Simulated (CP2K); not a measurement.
# Al2Cu (I4/mmm) in CP2K: settings compared

Aim: see how the results for Al2Cu move with the level of theory and the settings. Levels: PBEsol, LDA. Tasks: band structure.

Everything below comes from runs of CP2K 2026.2. Logs are shortened: lines on timing, memory, paths and dates and some standing lists are left out, and cuts for length are marked.

### 1 The crystal as given

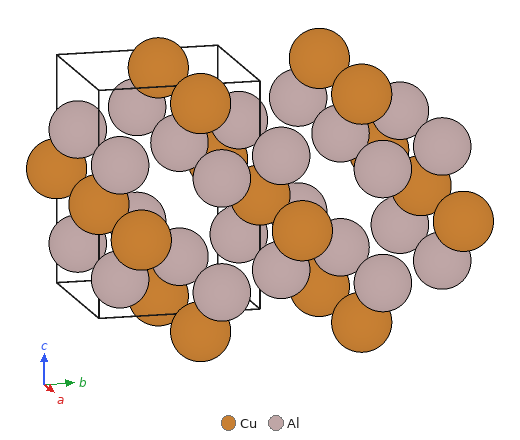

The structure, seen slightly off an axis (copper orange, aluminium light grey).

The cell comes from a database or a generator and needn't be the stable form of this composition.

### 2 Band structure, PBEsol

Input file al2cu_bands.inp:

```
&GLOBAL
  PROJECT al2cu_bands
  RUN_TYPE ENERGY_FORCE
  PRINT_LEVEL LOW
&END GLOBAL
&FORCE_EVAL
  METHOD QS
  STRESS_TENSOR ANALYTICAL
  &DFT
    BASIS_SET_FILE_NAME BASIS_MOLOPT_UZH
    POTENTIAL_FILE_NAME POTENTIAL_UZH
    &MGRID
      CUTOFF 450
      REL_CUTOFF 60
      NGRIDS 4
    &END MGRID
    &QS
      METHOD GPW
      EPS_DEFAULT 1.0E-9
    &END QS
    &KPOINTS
      SCHEME MONKHORST-PACK 9 9 9
      GAMMA_CENTERED T
      SYMMETRY T
      SYMMETRY_BACKEND SPGLIB
    &END KPOINTS
    &SCF
      SCF_GUESS ATOMIC
      EPS_SCF 1.0E-6
      MAX_SCF 100
      ADDED_MOS 15
      CHOLESKY OFF
      EPS_EIGVAL 1.0E-7
      &DIAGONALIZATION ON
        ALGORITHM STANDARD
      &END DIAGONALIZATION
      &MIXING ON
        METHOD BROYDEN_MIXING
        ALPHA 0.4
        BETA 1.5
        NBUFFER 8
      &END MIXING
      &SMEAR ON
        METHOD FERMI_DIRAC
        ELECTRONIC_TEMPERATURE [K] 580.226
      &END SMEAR
    &END SCF
    &XC
      &XC_FUNCTIONAL
        &GGA_X_PBE_SOL
        &END GGA_X_PBE_SOL
        &GGA_C_PBE_SOL
        &END GGA_C_PBE_SOL
      &END XC_FUNCTIONAL
    &END XC
    &PRINT
      &KPOINTS ON
      &END KPOINTS
      &MULLIKEN ON
      &END MULLIKEN
      &MO ON
        ENERGIES T
        OCCUPATION_NUMBERS T
        &EACH
          QS_SCF 0
        &END EACH
        ADD_LAST NUMERIC
      &END MO
      &BAND_STRUCTURE
        FILE_NAME bands.bs
        ADDED_MOS 2
        &KPOINT_SET
          UNITS B_VECTOR
          NPOINTS 8
          SPECIAL_POINT GAMMA 0.00000000 0.00000000 0.00000000
          SPECIAL_POINT X 0.00000000 0.00000000 0.50000000
          SPECIAL_POINT Y -0.25356155 0.25356155 0.50000000
          SPECIAL_POINT S -0.37678078 0.37678078 0.37678078
          SPECIAL_POINT GAMMA 0.00000000 0.00000000 0.00000000
          SPECIAL_POINT Z 0.50000000 0.50000000 -0.50000000
          SPECIAL_POINT S1 0.37678078 0.62321922 -0.37678078
          SPECIAL_POINT N 0.00000000 0.50000000 0.00000000
          SPECIAL_POINT P 0.25000000 0.25000000 0.25000000
          SPECIAL_POINT Y1 0.50000000 0.50000000 -0.25356155
          SPECIAL_POINT Z 0.50000000 0.50000000 -0.50000000
        &END KPOINT_SET
        &KPOINT_SET
          UNITS B_VECTOR
          NPOINTS 8
          SPECIAL_POINT X 0.00000000 0.00000000 0.50000000
          SPECIAL_POINT P 0.25000000 0.25000000 0.25000000
        &END KPOINT_SET
      &END BAND_STRUCTURE
    &END PRINT
  &END DFT
  &SUBSYS
    &CELL
      ABC 4.0463907034 4.0463907034 4.0463907034
      ALPHA_BETA_GAMMA 119.7663105574 119.7663105580 90.4052408111
      PERIODIC XYZ
    &END CELL
    &COORD
      SCALED
      Cu  0.5000000000 0.5000000000 0.0000000000
      Al  0.2500000000 0.7500000000 0.5000000000
      Al  0.7500000000 0.2500000000 0.5000000000
    &END COORD
    &KIND Cu
      BASIS_SET TZVP-MOLOPT-PBE-GTH-q11
      POTENTIAL GTH-PBE-q11
    &END KIND
    &KIND Al
      BASIS_SET TZVP-MOLOPT-PBE-GTH-q3
      POTENTIAL GTH-PBE-q3
    &END KIND
    &PRINT
      &ATOMIC_COORDINATES ON
      &END ATOMIC_COORDINATES
      &CELL ON
      &END CELL
    &END PRINT
  &END SUBSYS
  &PRINT
    &FORCES ON
    &END FORCES
    &STRESS_TENSOR ON
    &END STRESS_TENSOR
  &END PRINT
&END FORCE_EVAL
```

Potentials or basis: POTENTIAL_UZH Cu GTH-PBE-q11, Al GTH-PBE-q3; TZVP-MOLOPT-PBE-GTH basis.

Started as:

```bash
$ OMP_NUM_THREADS=1 cp2k.psmp -i al2cu_bands.inp -o al2cu_bands.out
```

al2cu_bands.out:

```text

 CP2K| version string:                                       CP2K version 2026.2
 CP2K| Input file name                                           al2cu_bands.inp

 GLOBAL| Force Environment number                                              1
 GLOBAL| Basis set file name                                    BASIS_MOLOPT_UZH
 GLOBAL| Potential file name                                       POTENTIAL_UZH
 GLOBAL| MM Potential file name                                     MM_POTENTIAL
 GLOBAL| Coordinate file name                                      __STD_INPUT__
 GLOBAL| Method name                                                        CP2K
 GLOBAL| Project name                                                al2cu_bands
 GLOBAL| Run type                                                   ENERGY_FORCE
 GLOBAL| FFT library                                                       FFTW3
[... 6 lines left out ...]
 GLOBAL| Total number of message passing processes                             1
 GLOBAL| Number of threads for this process                                    1
 GLOBAL| CPU model name                                                  UNKNOWN

 CELL| Volume [angstrom^3]:                                            47.011921
 CELL| Vector a [angstrom]:       4.046     0.000     0.000   |a| =     4.046391
 CELL| Vector b [angstrom]:      -0.029     4.046     0.000   |b| =     4.046391
 CELL| Vector c [angstrom]:      -2.009    -2.023     2.871   |c| =     4.046391
 CELL| Angle (b,c), alpha [degree]:                                   119.766311
 CELL| Angle (a,c), beta  [degree]:                                   119.766311
 CELL| Angle (a,b), gamma [degree]:                                    90.405241
 CELL| Numerically orthorhombic:                                              NO
 CELL| Periodicity                                                           XYZ

 CELL_REF| Volume [angstrom^3]:                                        47.011921
 CELL_REF| Vector a [angstrom     4.046     0.000     0.000   |a| =     4.046391
 CELL_REF| Vector b [angstrom    -0.029     4.046     0.000   |b| =     4.046391
 CELL_REF| Vector c [angstrom    -2.009    -2.023     2.871   |c| =     4.046391
 CELL_REF| Angle (b,c), alpha [degree]:                               119.766311
 CELL_REF| Angle (a,c), beta  [degree]:                               119.766311
 CELL_REF| Angle (a,b), gamma [degree]:                                90.405241
 CELL_REF| Numerically orthorhombic:                                          NO
 CELL_REF| Periodicity                                                       XYZ

[... 9 lines left out ...]

  Total number of            - Atomic kinds:                                   2
                             - Atoms:                                          3
                             - Shell sets:                                     3
                             - Shells:                                        24
                             - Primitive Cartesian functions:                 14
                             - Cartesian basis functions:                     76
                             - Spherical basis functions:                     68

  Maximum angular momentum of- Orbital basis functions:                        3
                             - Local part of the GTH pseudopotential:          0
                             - Non-local part of the GTH pseudopotential:      4

 MODULE QUICKSTEP: ATOMIC COORDINATES IN ANGSTROM

   Atom Kind Element         X             Y             Z       Z(eff)     Mass
      1    1 Cu   29      2.008886      2.023145      0.000000  11.0000  63.5460
      2    2 Al   13     -0.014310      2.023145      1.435665   3.0000  26.9815
      3    2 Al   13      2.023195      0.000000      1.435665   3.0000  26.9815

 SCF PARAMETERS         Density guess:                                    ATOMIC
[... 9 lines left out ...]
                        --------------------------------------------------------
                        level_shift [a.u.]:                             0.000000
                        added MOs                                        15    0
                        --------------------------------------------------------
                        Mixing method:                            BROYDEN_MIXING
[... 11 lines left out ...]
 *******************************************************************************
 BRILLOUIN| K-point scheme                                        Monkhorst-Pack
 BRILLOUIN| K-Point grid                                             9    9    9
 BRILLOUIN| Gamma-centered k-point mesh                                     ON
 BRILLOUIN| K-point symmetry accuracy                               0.100000E-05
 BRILLOUIN| K-Point point group symmetrization                                ON
 BRILLOUIN| Symmetry backend                                             SPGLIB
[... 28 lines left out ...]
    12 Broy./Diag. 0.40E+00   11.6     0.00000781       -51.8408422906 -1.78E-04
    13 Broy./Diag. 0.40E+00   11.4     0.00000176       -51.8408421022  1.88E-07
    14 Broy./Diag. 0.40E+00   11.0     0.00000052       -51.8408426209 -5.19E-07

  *** SCF run converged in    14 steps ***

  Electronic density on regular grids:        -16.9999998267        0.0000001733
  Core density on regular grids:               16.9999999727       -0.0000000273
  Total charge density on r-space grids:        0.0000001460
  Total charge density g-space grids:           0.0000001460

  Overlap energy of the core charge distribution:               0.00000000078327
  Self energy of the core charge distribution:                -75.95180131072826
  Core Hamiltonian energy:                                     24.31901811502627
  Hartree energy:                                               8.95889172297235
  Exchange-correlation energy:                                 -9.16647849785988
  Electronic entropic energy:                                  -0.00047265107123
  Fermi energy:                                                 0.22641941136695

  Total energy:                                               -51.84084262088741
  Total energy (extrapolated to T->0):                        -51.84060629535179

 MO| EIGENVALUES AND OCCUPATION NUMBERS FOR K POINT 1
 MO|
 MO|  Index      Eigenvalue [a.u.]        Eigenvalue [eV]             Occupation
 MO|      1              -0.019249              -0.523793               2.000000
 MO|      2               0.033200               0.903410               2.000000
 MO|      3               0.038353               1.043639               2.000000
 MO|      4               0.076285               2.075811               2.000000
 MO|      5               0.077136               2.098985               2.000000
 MO|      6               0.079616               2.166468               2.000000
[... 411 lines left out ...]
 MO|     23               0.952708              25.924500               0.000000
 MO|     24               0.992343              27.003031               0.000000
 MO| Sum:                                                              18.000000
 MO| E(Fermi):            0.226419 a.u.          6.161186 eV

 [... the levels of further k-points ...]

 !-----------------------------------------------------------------------------!
                     Mulliken Population Analysis

 #  Atom  Element  Kind  Atomic population                           Net charge
       1     Cu       1         11.963845                             -0.963845
       2     Al       2          2.518097                              0.481903
       3     Al       2          2.518058                              0.481942
 # Total charge                             17.000000                 -0.000000

 !-----------------------------------------------------------------------------!

 KPOINTS| Band Structure Calculation
 KPOINTS| Number of k-point sets                                               2
 KPOINTS| Number of added MOs/bands                                            2
 KPOINTS| Number of k-points in set    1                                      81
 KPOINTS| In units of b-vector [2pi/Bohr]
 KPOINTS| Special point     1       GAMMA     0.000000     0.000000     0.000000
 KPOINTS| Special point     2           X     0.000000     0.000000     0.500000
 KPOINTS| Special point     3           Y    -0.253562     0.253562     0.500000
 KPOINTS| Special point     4           S    -0.376781     0.376781     0.376781
 KPOINTS| Special point     5       GAMMA     0.000000     0.000000     0.000000
 KPOINTS| Special point     6           Z     0.500000     0.500000    -0.500000
 KPOINTS| Special point     7          S1     0.376781     0.623219    -0.376781
 KPOINTS| Special point     8           N     0.000000     0.500000     0.000000
 KPOINTS| Special point     9           P     0.250000     0.250000     0.250000
 KPOINTS| Special point    10          Y1     0.500000     0.500000    -0.253562
 KPOINTS| Special point    11           Z     0.500000     0.500000    -0.500000
 KPOINTS| Number of k-points in set    2                                       9
 KPOINTS| In units of b-vector [2pi/Bohr]
 KPOINTS| Special point     1           X     0.000000     0.000000     0.500000
 KPOINTS| Special point     2           P     0.250000     0.250000     0.250000

 ENERGY| Total FORCE_EVAL ( QS ) energy [hartree]            -51.840842690660416

 FORCES| Atomic forces [hartree/bohr]
 FORCES|   Atom     x               y               z               |f|
 FORCES|      1 -2.70014990E-13  4.36740415E-13 -5.32184800E-14   5.16219422E-13
 FORCES|      2 -8.09413673E-08  9.41052318E-08  7.39342857E-09   1.24346139E-07
 FORCES|      3  8.09427692E-08 -9.41067771E-08 -7.39337156E-09   1.24348218E-07
 FORCES| Sum     1.13184672E-12 -1.10853042E-12  3.79739655E-15
 FORCES| Total atomic force                                       1.58427621E-12

 STRESS| Analytical stress tensor [bar]
 STRESS|                        x                   y                   z
 STRESS|      x        1.53913184974E+04   1.00015515559E+03   2.17495535715E+01
 STRESS|      y        1.00015515559E+03   1.54054640272E+04   2.18552859212E+01
 STRESS|      z        2.17495535715E+01   2.18552859212E+01   1.44319517523E+04
 STRESS| 1/3 Trace                                             1.50762447590E+04
 STRESS| Determinant                                           3.40751578362E+12

 STRESS| Eigenvectors and eigenvalues of the analytical stress tensor [bar]
 STRESS|                        1                   2                   3
 STRESS| Eigenvalues   1.43982110636E+04   1.44314684903E+04   1.63990547229E+04
 STRESS|      x           0.709613334017     -0.010312109615      0.704515845515
 STRESS|      y          -0.704590558951     -0.011846954100      0.709515182301
 STRESS|      z          -0.001029768552      0.999876647429      0.015672571674
```

Wall time 3.1 min (1 thread of Arm Neoverse N1, shared host); peak memory 0.41 GiB.

What came out:

```
Free energy            : -1410.6611 eV
Pressure               : 1.5 GPa
Band gap on the k mesh : none (metal or under the smearing width)
Mulliken charges       : Cu -0.96; Al +0.48 e
```

Levels at the corners of the path, in eV from the Fermi level:
```csv
point,band 7,band 8,band 9,band 10,band 11,band 12
Γ,2.86,2.86,2.91,3.07,3.15,3.15
X,-3.77,-2.01,-1.95,0.53,1.58,9.62
Y,-3.57,-3.57,-2.44,4.13,4.38,5.21
S,-3.77,-3.16,-1.36,1.25,4.44,6.78
Γ,2.86,2.86,2.91,3.07,3.15,3.15
Z,-3.75,-2.03,-2.03,0.44,1.53,9.64
S1,-3.77,-3.16,-1.36,1.25,4.44,6.78
N,-3.95,0.58,0.65,3.05,3.09,3.90
P,-3.58,-3.58,-2.43,4.33,4.33,5.32
Y1,-3.57,-3.57,-2.44,4.13,4.38,5.21
Z,-3.75,-2.03,-2.03,0.44,1.53,9.64
X,-3.77,-2.01,-1.95,0.53,1.58,9.62
P,-3.58,-3.58,-2.43,4.33,4.33,5.32
```

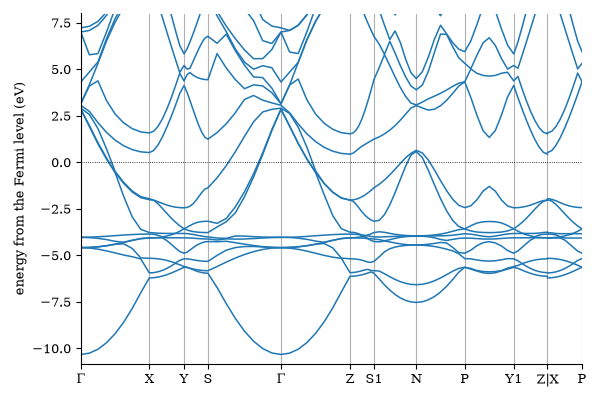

Bands along the path.

Caveat: Mulliken charges move with the basis; the potentials were made for another functional, which shifts forces and pressure; the basis of atomic orbitals isn't converged, which shifts pressures, moduli and gaps.

### 3 Band structure, LDA

Edit al2cu_bands.inp of step 2 so:

```diff
@@ -10,3 +10,3 @@
     BASIS_SET_FILE_NAME BASIS_MOLOPT_UZH
-    POTENTIAL_FILE_NAME POTENTIAL_UZH
+    POTENTIAL_FILE_NAME GTH_POTENTIALS
     &MGRID
@@ -14,3 +14,3 @@
       REL_CUTOFF 60
-      NGRIDS 4
+      NGRIDS 5
     &END MGRID
@@ -44,3 +44,3 @@
         METHOD FERMI_DIRAC
-        ELECTRONIC_TEMPERATURE [K] 580.226
+        ELECTRONIC_TEMPERATURE 300.56
       &END SMEAR
@@ -49,6 +49,6 @@
       &XC_FUNCTIONAL
-        &GGA_X_PBE_SOL
-        &END GGA_X_PBE_SOL
-        &GGA_C_PBE_SOL
-        &END GGA_C_PBE_SOL
+        &LDA_X
+        &END LDA_X
+        &LDA_C_PW
+        &END LDA_C_PW
       &END XC_FUNCTIONAL
@@ -70,6 +70,6 @@
         FILE_NAME bands.bs
-        ADDED_MOS 2
+        ADDED_MOS 6
         &KPOINT_SET
           UNITS B_VECTOR
-          NPOINTS 8
+          NPOINTS 6
           SPECIAL_POINT GAMMA 0.00000000 0.00000000 0.00000000
@@ -88,3 +88,3 @@
           UNITS B_VECTOR
-          NPOINTS 8
+          NPOINTS 6
           SPECIAL_POINT X 0.00000000 0.00000000 0.50000000
@@ -97,4 +97,5 @@
     &CELL
-      ABC 4.0463907034 4.0463907034 4.0463907034
-      ALPHA_BETA_GAMMA 119.7663105574 119.7663105580 90.4052408111
+      A 4.0463907034 0.0000000000 0.0000000000
+      B -0.0286190186 4.0462894949 0.0000000000
+      C -2.0088858424 -2.0231447474 2.8713308287
       PERIODIC XYZ
@@ -109,3 +110,3 @@
       BASIS_SET TZVP-MOLOPT-PBE-GTH-q11
-      POTENTIAL GTH-PBE-q11
+      POTENTIAL GTH-PADE-q11
     &END KIND
@@ -113,3 +114,3 @@
       BASIS_SET TZVP-MOLOPT-PBE-GTH-q3
-      POTENTIAL GTH-PBE-q3
+      POTENTIAL GTH-PADE-q3
     &END KIND
```

Potentials or basis: GTH_POTENTIALS Cu GTH-PADE-q11, Al GTH-PADE-q3; TZVP-MOLOPT-PBE-GTH basis.

Started as:

```bash
$ OMP_NUM_THREADS=1 cp2k.psmp -i al2cu_bands.inp -o al2cu_bands.out
```

Wall time 3.3 min (1 thread of Arm Neoverse N1, shared host); peak memory 0.39 GiB.

It converged, with:

| Quantity | Value |
| --- | --- |
| Free energy | -1423.3494 eV |
| Pressure | -3.0 GPa |
| Band gap on the k mesh | none (metal or under the smearing width) |
| Mulliken charges | Cu -0.90; Al +0.45 e |

Stress tensor (GPa, compression positive):
```
-3.04 -0.07  0.00
-0.07 -3.04  0.00
 0.00  0.00 -2.98
```

Levels at the corners of the path, in eV from the Fermi level:
```tsv
point	band 6	band 7	band 8	band 9	band 10	band 11	band 12	band 13
Γ	-4.19	2.97	2.99	2.99	3.05	3.05	3.05	4.11
X	-4.03	-3.88	-1.99	-1.94	0.38	1.68	9.71	10.58
Y	-3.98	-3.70	-3.70	-2.50	4.07	4.32	5.34	5.90
S	-4.17	-3.94	-3.27	-1.36	1.20	4.49	6.76	8.78
Γ	-4.19	2.97	2.99	2.99	3.05	3.05	3.05	4.11
Z	-4.04	-3.86	-2.01	-2.01	0.30	1.63	9.73	10.65
S1	-4.17	-3.94	-3.27	-1.36	1.20	4.49	6.76	8.78
N	-4.13	-4.12	0.61	0.67	3.03	3.06	3.82	4.51
P	-3.99	-3.70	-3.70	-2.49	4.27	4.27	5.45	6.02
Y1	-3.98	-3.70	-3.70	-2.50	4.07	4.32	5.34	5.90
Z	-4.04	-3.86	-2.01	-2.01	0.30	1.63	9.73	10.65
X	-4.03	-3.88	-1.99	-1.94	0.38	1.68	9.71	10.58
P	-3.99	-3.70	-3.70	-2.49	4.27	4.27	5.45	6.02
```

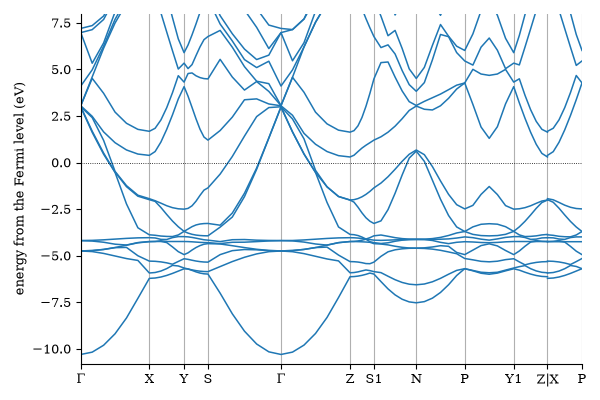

Bands along the path.

Caveat: Mulliken charges move with the basis; the basis of atomic orbitals isn't converged, which shifts pressures, moduli and gaps.
